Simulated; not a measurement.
The calculation's input:

```
crystal:
  lattice:
    - [2.8968378991, 0.0, 0.0]
    - [-1.4484189495, 2.5087352112, 0.0]
    - [0.0, 0.0, 3.8749260033]
  atoms:
    - { symbol: W, position: [0.6666666667, 0.3333333333, 0.5] }
    - { symbol: "N", position: [0.0, 0.0, 0.18175096] }
    - { symbol: "N", position: [0.0, 0.0, 0.81824904] }
hamiltonian:
  xc: pbe
  pseudopotentials: { kind: paw }
kpoints:
  mp_grid: { grid: [10, 10, 7] }
scf:
  occupations: { method: fermi_dirac, width: 0.05 }
output:
  forces: true
  stress: true
  eigenvalues: true
  write_density: true
  write_potential: true
  elf: true
  volumetric_format: npy
```

Command:

```sh
dft run input.yaml --threads 2 --pin off --max-ram 5120MiB --backend cpu --events-out ev --progress --plain --runs-dir out
```

Below, planes, directions and counts refer to the conventional cell (a = 2.90 Å, b = 2.90 Å, c = 3.87 Å, α = 90.00°, β = 90.00°, γ = 120.00°).

Space group P-6m2; a structure from a database of computed crystals, not necessarily the ambient phase; computed pressure about 11 GPa in this cell.

All numbers below come from an electronic-structure code, Kohn-Sham DFT of a periodic cell, PBE, built-in PAW.

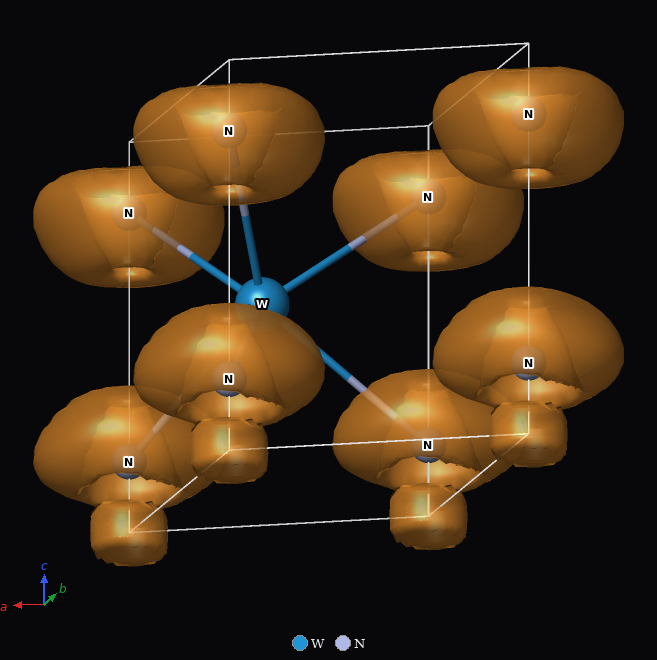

WN₂. Isosurface of the ELF at 0.7 (orange), seen at an oblique angle. Only the valence region is drawn (cores and ρ < 0.01 e/Å³ removed). Sticks mark near contacts.

Core electrons are frozen (PAW), and the valence fields are smoothed inside the atomic spheres.

Where are the electrons localised?

The surface consists of one region between bonded N–N atoms (shared pairs) and two regions wrapped around N (the valence shell of each), counted in one cell of 3 atoms. Any copies at cell faces, edges or corners count once. Along the contacts the grid gives the following. N–N (1.41 Å): the ELF peaks at about 0.85 between the atoms: localised, covalent bonding. W–N (2.08 Å): the ELF peaks at about 0.85 in the valence shell of N, 0.6 Å from its nucleus, and is about 0.25 at the midpoint.

Metal or insulator at this level of theory?

It is gapped, with a Kohn–Sham gap of 1.6 eV on the k-point mesh (the band edges may lie off the mesh, which would make the gap smaller).

The PBE single point behind this (3 atoms in its input) needed 1.6 s on 2 threads of Arm Neoverse V2, with a peak memory of 0.3 GiB. The host was shared, and the program was a development build.
